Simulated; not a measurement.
```
C
1.0
     2.51501   -0.00001    0.00000
     1.25751    2.13535    0.00000
     0.00000    0.00000   26.00154
C
2
Direct
  0.16528 0.16631 0.50000
  0.49930 0.49827 0.50000
```

Changed on purpose from its base cell (strain along x +0.020, atoms relaxed).

Level of theory: DFT PBE+D3(BJ), scalar-relativistic, plane waves, PAW.

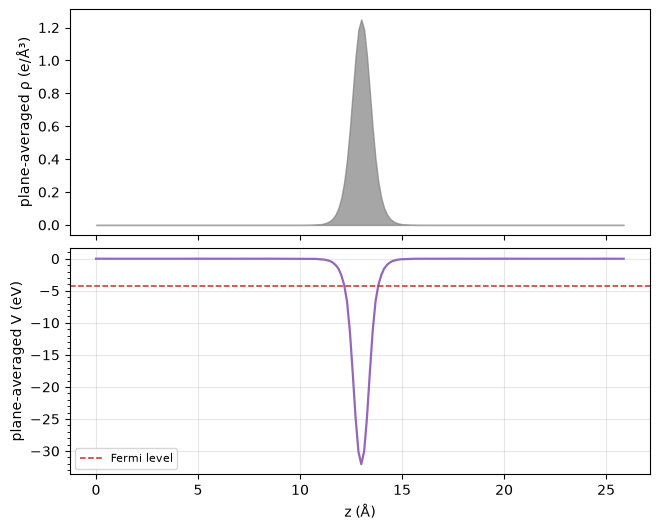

C (slab). Plane average of the electrostatic potential energy of an electron and of the valence pseudo-density across the slab.

The density is the valence pseudo-density of a PAW calculation; it isn't the true density close to the nuclei.

Q: How far above the Fermi level of the calculation is the vacuum level?

A: 4.3 eV.

Q: How thick is the slab, and how wide the vacuum?

A: The outermost nuclei are 0.0 Å apart, in 1 atomic plane; the rest of the cell's height, 26.0 Å, is vacuum.

Timing: the PBE+D3(BJ) relaxation behind this (2 atoms in its input) needed 36 s on one thread (processor not recorded). Command: `dft run input.yaml --threads 1 --pin off --max-ram 3072MiB --backend cpu --events-out ev --progress --plain --runs-dir out`. The program was a development build.
